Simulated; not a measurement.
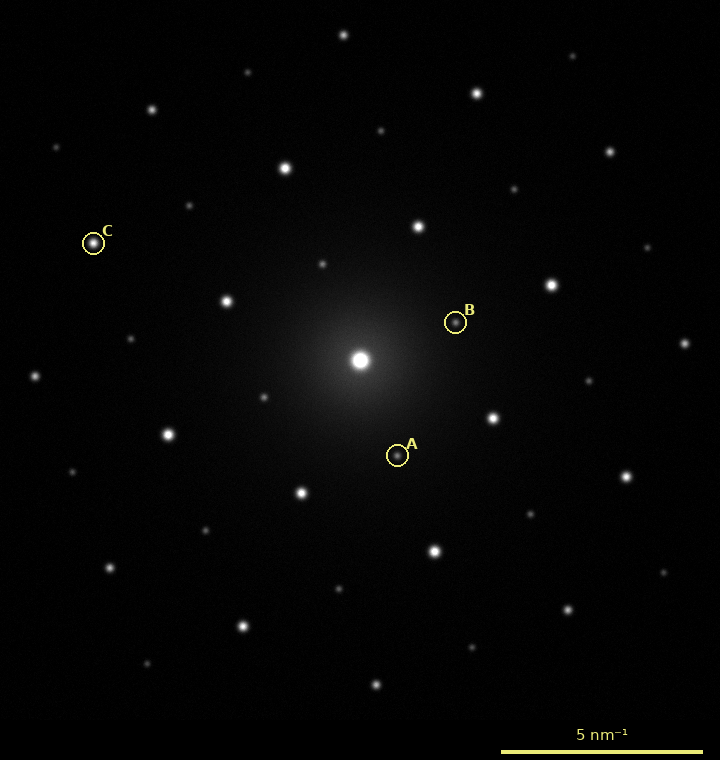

The pattern is a kinematic simulation for 300 kV electrons (no multiple scattering; isotropic B = 0.3 Å²). The zone axis points towards the electron source and the pattern is seen from the source side.

The sample is GdBi2BrO4, space group P4/mmm (No. 123), a = 3.90 Å, c = 9.17 Å. Structure: the input geometry of an electronic-structure calculation (not necessarily at equilibrium).

```
O Br Gd Bi
1.0
     3.89580    0.00000    0.00000
     0.00000    3.89580    0.00000
     0.00000    0.00000    9.17200
O Br Gd Bi
4 1 1 2
Cartesian
  1.9479 0.0000 7.7687
  0.0000 1.9479 7.7687
  1.9479 0.0000 1.4033
  0.0000 1.9479 1.4033
  0.0000 0.0000 4.5860
  0.0000 0.0000 0.0000
  1.9479 1.9479 6.6635
  1.9479 1.9479 2.5085
```

Spot A is indexed -1 0 0 and spot B 0 -1 0.

Question: Give hkl for C.

Answer: C = −2A − 2B = 2 2 0 (d = 1.377 Å).

Question: Which zone axis is this?

Answer: The cross product of A and B is parallel to [001]; every spot obeys hu + kv + lw = 0.

Question: What are the spacings of A and B and the angle between them?

Answer: d(A) = 3.896 Å, d(B) = 3.896 Å, and the angle is 90.0°.

Timing: the calculation behind this (8 atoms in its input) took 12 s of wall time on 2 threads (processor not recorded). The program was a development build.
